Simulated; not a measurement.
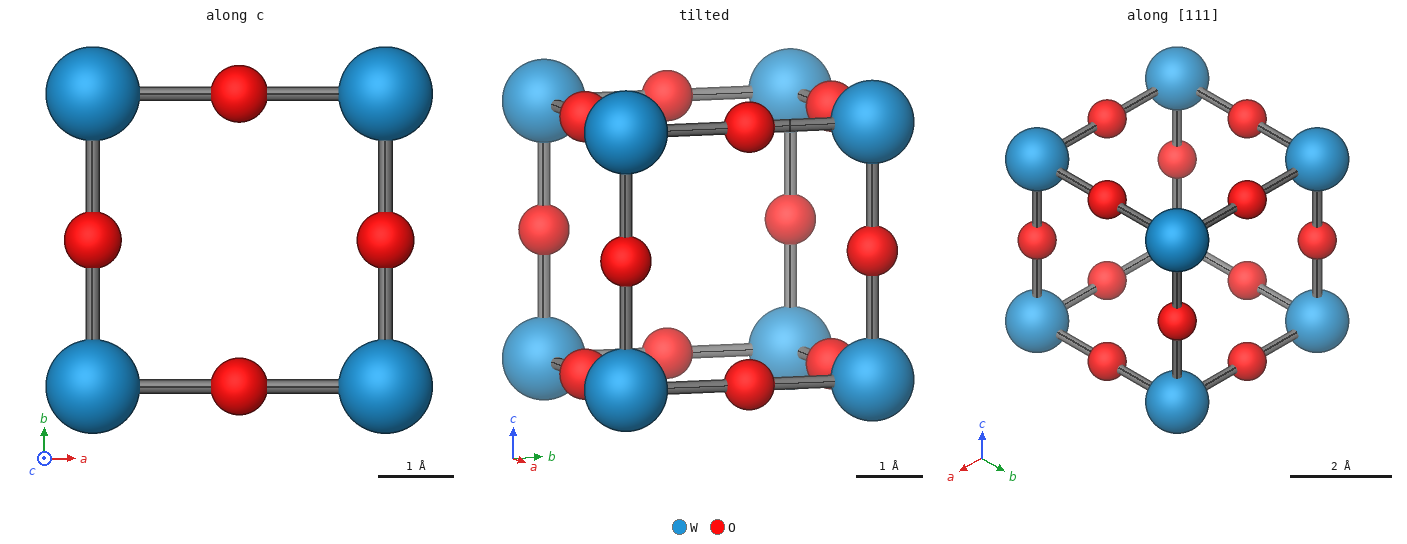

This ball-and-stick model is shown along the c axis, slightly off an axis and along [111]. The wireframe shows the conventional unit cell.

Sticks mark O–W up to 2.49 Å (cut-off distances).

Q: Find the formula by counting the atoms in the cell.

A: WO3. The cell holds 1 W, 3 O, counting shared atoms by their share.

Q: What lattice type does the structure have?

A: Primitive cubic.

Q: What space-group symmetry does the structure have?

A: Pm-3m (No. 221), with W on 1a and O on 3d.

Q: Name the structure type.

A: ReO₃ type.

Provenance: a structure listed in the Materials Project. The cell was then strained or its atoms displaced on purpose. It went into a calculation with the program.

At this level of theory the cell isn't at rest (stretched, at -18 GPa), so its distances can differ from those at equilibrium, the more so the softer the solid.

Run time: the PBE single point behind this (4 atoms in its input) took 2.3 s (wall time) on one thread of Arm Neoverse V2. The host was shared with other jobs. The program was a development build.
